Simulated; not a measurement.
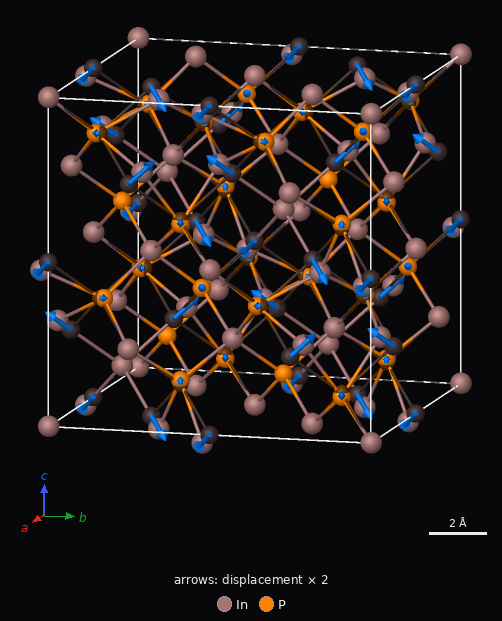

A relaxation of a defect cell of composition In9P7 (coarse preliminary run). The starting structure is drawn faded, the final one solid; blue arrows show the displacements, magnified 2 times.

A ball-and-stick model of the conventional cell (4 times the calculation's cell) (origin shifted), seen slightly off an axis. Lengths and directions refer to the drawn axes.

Case: In on a P site (d), charge +0, atoms relaxed at the host's cell.

These are results of DFT PBE, scalar-relativistic, plane waves, PAW, not measurements. (plane-wave cutoff 420 eV; k-point mesh 1 × 1 × 1; occupations gaussian; smearing width 0.02 eV; no spin polarisation; atoms relaxed in a fixed cell; force threshold 0.025 eV/Å; at most 45 steps)

Atoms of which element are displaced furthest, and by how much?

Answer. Indium: up to 0.65 Å, against 0.15 Å for phosphorus.

Describe the change and its energy.

Answer. The largest moves, 0.65 Å, are those of In atoms. Largest moves by element: In 0.65 Å, P 0.15 Å. The cell stays as it was. Among the contacts that change: In–In 2.581 → 3.232 Å, In–P 2.581 → 2.512 Å, In–P 2.581 → 2.544 Å. Among the angles between lasting bonds that change: In–P–In 109.5° → 76.0°, In–In–P 109.5° → 92.7°, P–In–P 109.5° → 119.8°. Over 6 accepted moves (7 points after the start) the energy falls by 2.937 eV per cell of the calculation. The largest force component goes from 1.3 to 0.025 eV/Å. 1 step only repeated the SCF at the same geometry. Cost: 25 s on 4 threads of Intel(R) Xeon(R) Processor @ 2.70GHz, on a shared host, peak memory 0.57 GiB.

Limits of the set-up: the k-point mesh may be coarse for a cell with partly filled bands; the periodic images lie only 8.4 Å apart, so the values are limited by the cell's size.
